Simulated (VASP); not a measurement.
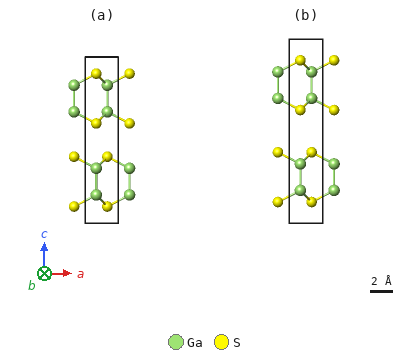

The structure of crystalline GaS (set up in P6_3/mmc) before (left) and after (right) a relaxation, at one scale.

Style: ball-and-stick. Shown: the cell of the calculation, along the b axis.

The run lets cell and atoms move.

Theory: Kohn-Sham DFT of a periodic cell, PBE, VASP PAW PBE potentials, recommended in VASP 6.6.1.

Input file:
```
PREC = Accurate
ENCUT = 600
EDIFF = 1E-6
ISMEAR = 0
SIGMA = 0.03
LREAL = F
LASPH = T
NELM = 80
ALGO = Normal
ISIF = 3
LWAVE = F
LCHARG = F
GGA = PE
IBRION = 2
NSW = 90
EDIFFG = -0.01
KPAR = 2
```

Command:
```bash
cat potpaw_PBE.64/Ga_d/POTCAR potpaw_PBE.64/S/POTCAR > POTCAR
mpirun -np 2 vasp_std > vasp.out
```

What changed between the two?

The largest moves relative to the cell, 0.25 Å, are those of S atoms. Largest moves by element: S 0.25 Å, Ga 0.14 Å. The volume changes by +13.4 %, with a = b 3.585 → 3.628 Å (+1.2 %), c 15.500 → 17.164 Å (+10.7 %). Some distances before and after: Ga–S 2.337 → 2.359 Å, Ga–Ga 2.480 → 2.471 Å. The space group stays P6_3/mmc (No. 194). The energy falls by 15.6 meV per atom in 26 geometry steps. Largest force component: 0.24 eV/Å at the start, 0.0078 eV/Å at the end. Pressure: 2.11 GPa at the start and 0.04 GPa at the end. The volume changes by over a tenth within one run on a fixed set of plane waves, so the end point should be relaxed again from the new cell.

Limits of the set-up: without a dispersion correction the spacing of layers or molecules that only dispersion holds together is unreliable.

Timing: the PBE cell relaxation behind this (8 atoms in its input) needed 22 min on 2 MPI ranks of AMD EPYC 9R45 (Zen 5). The host was shared with other jobs.
